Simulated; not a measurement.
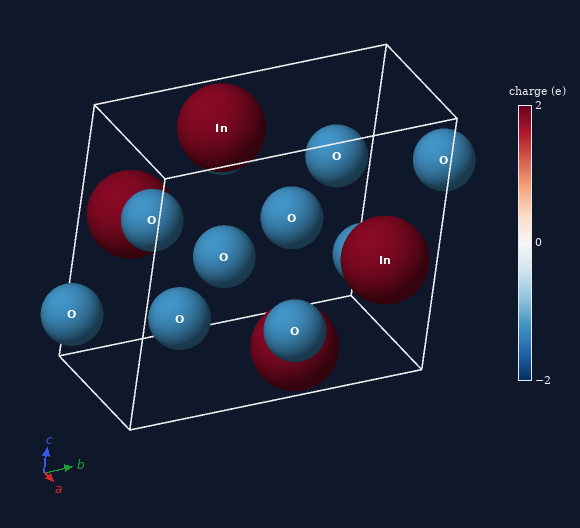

We look at a spheres-only model of the crystal slightly off an axis. Thin lines show the cell (the run's own, in a reduced setting), with boundary atoms drawn in all their periodic places. The atoms of this In2O3 cell are coloured by their Bader charge.

Run with an electronic-structure code, DFT PBE, scalar-relativistic, plane waves, PAW and these settings: a kinetic-energy cutoff of 420 eV, k-points about 0.23 Å⁻¹ apart, Gaussian smearing of 0.02 eV, no spin polarisation.

What charges do the elements carry?

Answer. Most positive: In; most negative: O. Charges: about In +1.8 e; O -1.2 e.

The structure comes from a structure as deposited in the Crystallography Open Database. Earlier steps of the study may have refined or changed the cell and positions. It went into a calculation with the program.

The PBE single point behind this (10 atoms in its input) took 95 s on one thread of Intel Xeon 6975P-C (Granite Rapids), with a peak memory of 0.75 GiB. The host was shared, and the program was a development build.
